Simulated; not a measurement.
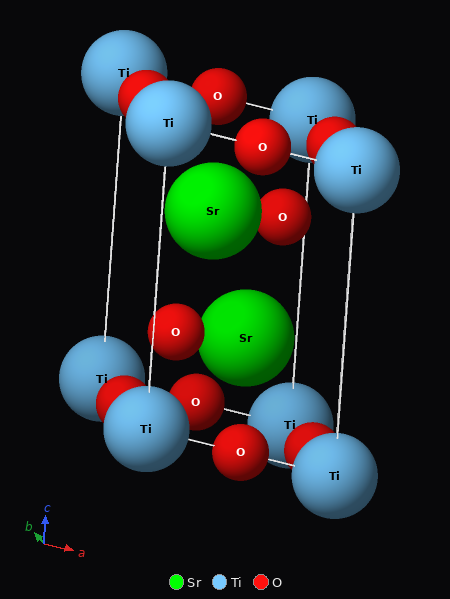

The figure gives a spheres-only picture of the atoms, viewed slightly off an axis. The cell (the run's own, in a reduced setting) is drawn as a box.

Run with an electronic-structure code, DFT, PAW plane waves, r2SCAN and these settings: a basis cut at 500 eV, k-points about 0.38 Å⁻¹ apart, Fermi-Dirac smearing of 0.1 eV, collinear spins.

Q: List the Bader charges.

A: Sr +1.59 e; Ti +2.32 e; O -1.41 to -1.34 e.

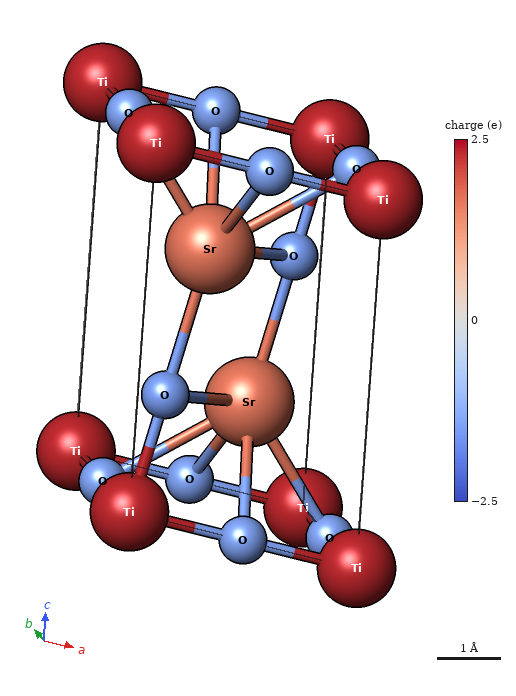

The atoms coloured by those charges.

The structure comes from a structure as deposited in the Crystallography Open Database, scaled to 103.5 % of the listed volume. Relaxation method: DFT, PAW plane waves, r2SCAN.

The run behind this (7 atoms in its input) needed 12 min of wall time on 2 threads of Arm Neoverse V1, with a peak memory of 1.4 GiB. The host was shared with other jobs. The program was a development build.
